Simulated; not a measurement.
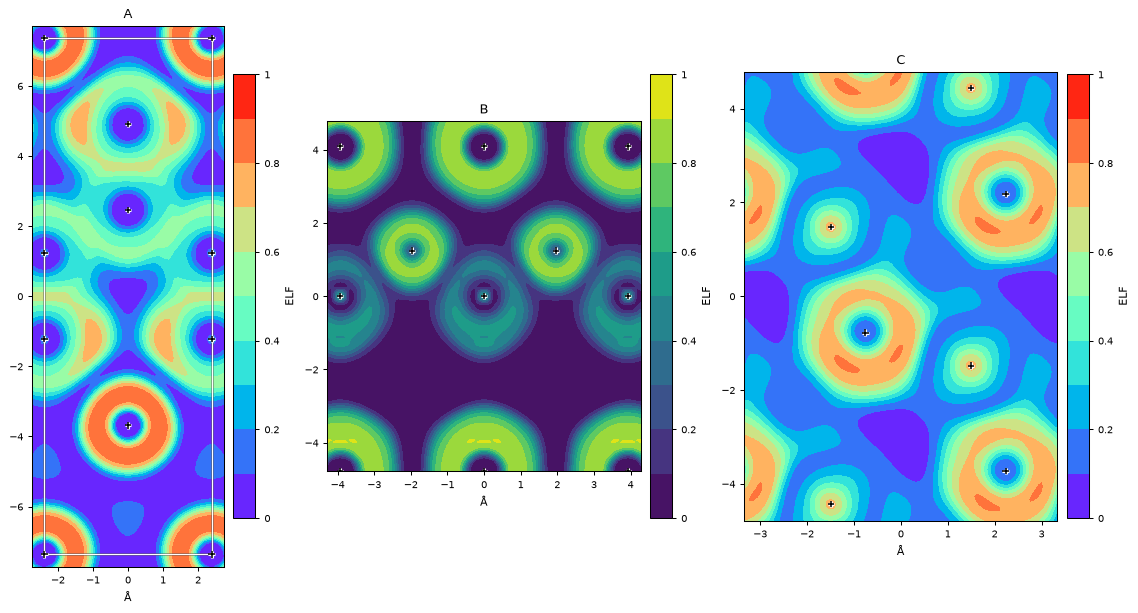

The electron localisation function of 3 systems, each on a plane through atoms (crosses mark nuclei in the plane).

Computed with DFT r2SCAN, scalar-relativistic, plane waves, PAW.

System 1: BiBrO, the (100) plane of the conventional cell. Space group P4/nmm; changed on purpose from its base cell (strain along c alone, the other axes held, atoms relaxed: +4.0 %).

System 2: Ni3Se2, the (011̄) plane of the conventional cell. Space group R32; computed without spin polarisation.

```
CELL_PARAMETERS angstrom
5.97769 0.00000 0.00000
-2.98885 5.17683 0.00000
0.00000 0.00000 7.20564
ATOMIC_POSITIONS crystal
Ni 0.00000 0.24730 0.00000
Ni 0.66667 0.58063 0.33333
Ni 0.33333 0.91397 0.66667
Ni 0.75270 0.75270 0.00000
Ni 0.41937 0.08603 0.33333
Ni 0.08603 0.41937 0.66667
Ni 0.24730 0.00000 0.00000
Ni 0.91397 0.33333 0.33333
Ni 0.58063 0.66667 0.66667
Se 0.00000 0.00000 0.25734
Se 0.66667 0.33333 0.59067
Se 0.33333 0.66667 0.92401
Se 0.66667 0.33333 0.07599
Se 0.33333 0.66667 0.40933
Se 0.00000 0.00000 0.74266
```

System 3: BaGe2, the (100) plane of the conventional cell. Space group I4₁/amd.

```
Ba Ge
1.0
     4.76900    0.00000    0.00000
     0.00000    4.76900    0.00000
     0.00000    0.00000   14.73700
Ba Ge
4 8
Direct
  0.00000 0.00000 0.00000
  0.50000 0.50000 0.50000
  0.00000 0.50000 0.25000
  0.50000 0.00000 0.75000
  0.00000 0.00000 0.41678
  0.50000 0.50000 0.91678
  0.50000 0.00000 0.16678
  0.00000 0.50000 0.66678
  0.50000 0.00000 0.33322
  0.00000 0.50000 0.83322
  0.50000 0.50000 0.08322
  0.00000 0.00000 0.58322
```

Q: Which map belongs to which system?

A: Panel A is system 3, BaGe2: the plane holds Ba and Ge. Ge–Ge (2.45 Å): the ELF peaks at about 0.65 between the atoms. Panel B is system 1, BiBrO: the plane holds Bi, Br and O. Bi–O (2.33 Å): the ELF peaks at about 0.85 in the valence shell of O, 0.6 Å from its nucleus, and drops to about 0.20 between the two atoms (no shared electron pair shows on this line). Panel C is system 2, Ni3Se2: the plane holds Ni and Se. Ni–Se (2.37 Å): the ELF is about 0.45 at the midpoint.

Wall time of the runs: r2SCAN relaxation (6 atoms), 91 s on one thread of Arm Neoverse V2; r2SCAN single point (2 runs, 5 to 6 atoms), 2.9 to 12 min each on one thread of Arm Neoverse V1. Launch command: `dft run input.yaml --threads 1 --pin off --max-ram 2560MiB --backend cpu --events-out ev --progress --plain --runs-dir out`. Each time covers all that its run computed. The hosts were shared with other jobs. The program was a development build.
